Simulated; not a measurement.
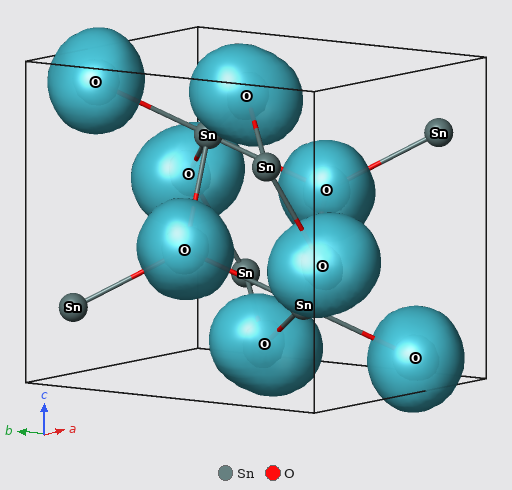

SnO2. Isosurface of the electron localisation function at 0.7 (cyan), seen at an oblique angle. Only the valence region is drawn (cores and ρ < 0.01 e/Å³ removed). Sticks mark near contacts.

Space group Pbcn; a structure taken from a database or generated by program, which may or may not match a known phase.

These are results of an electronic-structure code, DFT PBE, scalar-relativistic, plane waves, PAW, not measurements.

Core electrons are frozen (PAW), and the valence fields are smoothed inside the atomic spheres.

> Identify the bonds, lone pairs and shells in this picture.

The surface consists of eight regions wrapped around O (the valence shell of each), counted in one cell of 12 atoms. Regions shared between cells count once. Along the contacts the grid gives the following. Sn–O (2.06 Å): the ELF peaks at about 0.80 in the valence shell of O, 0.6 Å from its nucleus, and is about 0.25 at the midpoint; no localised pair shows between them. Sn–O (2.14 Å): the ELF peaks at about 0.85 in the valence shell of O, 0.6 Å from its nucleus, and is about 0.25 at the midpoint (no shared electron pair shows on this line).

> Does the calculation give a band gap?

It is gapped, with a Kohn–Sham gap of 1.00 eV on the k-point mesh, an upper bound to the gap of this method.

A run of the PBE single point behind this (12 atoms in its input) took 2.7 min of wall time on one thread of Arm Neoverse V2, with a peak memory of 1.1 GiB. The command was `dft run input.yaml --threads 1 --pin off --max-ram 2560MiB --backend cpu --events-out ev --progress --plain --runs-dir out`. The host was shared, so the time is rough. The program was a development build.
